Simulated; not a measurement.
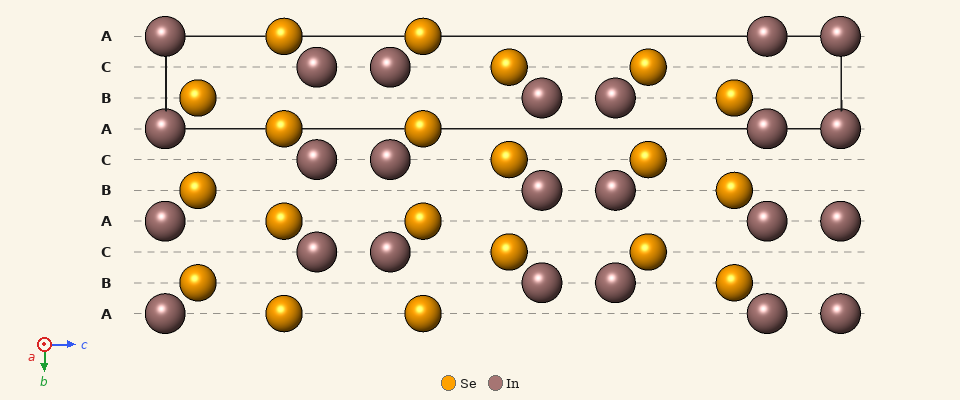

Projection along an edge of the hexagonal mesh, stacking direction c to the right. The dashed lines mark the three columns A (0, 0), B (1/3, 2/3) and C (2/3, 1/3). The sequence starts with the first layer at or above the cell's origin.

InSe: the end point of a relaxation with the program, DFT, PAW plane waves, r2scan.

**Give the sequence of layers in one repeat, with element and column.**

Se(B) – Se(A) – In(C) – In(C) – Se(A) – Se(C) – In(B) – In(B) – Se(C) – Se(B) – In(A) – In(A) (twelve layers in 25.70 Å).

Heights of the layers:

```
layer  atoms (column)  height (Å)  to next (Å)
    1           Se(B)        1.21         3.28
    2           Se(A)        4.49         1.25
    3           In(C)        5.74         2.80
    4           In(C)        8.53         1.25
    5           Se(A)        9.78         3.28
    6           Se(C)       13.06         1.25
    7           In(B)       14.31         2.80
    8           In(B)       17.10         1.25
    9           Se(C)       18.35         3.28
   10           Se(B)       21.63         1.25
   11           In(A)       22.87         2.80
   12           In(A)       25.67         1.25
```

The run behind this (4 atoms in its input) took 5 min of wall time on 2 threads of Arm Neoverse N1, with a peak memory of 2.1 GiB. The command was `dft run input.yaml --threads 2 --pin off --max-ram 2560MiB --backend cpu --events-out ev --progress --plain --runs-dir out`. The host was shared, so the time is rough. The program was a development build.
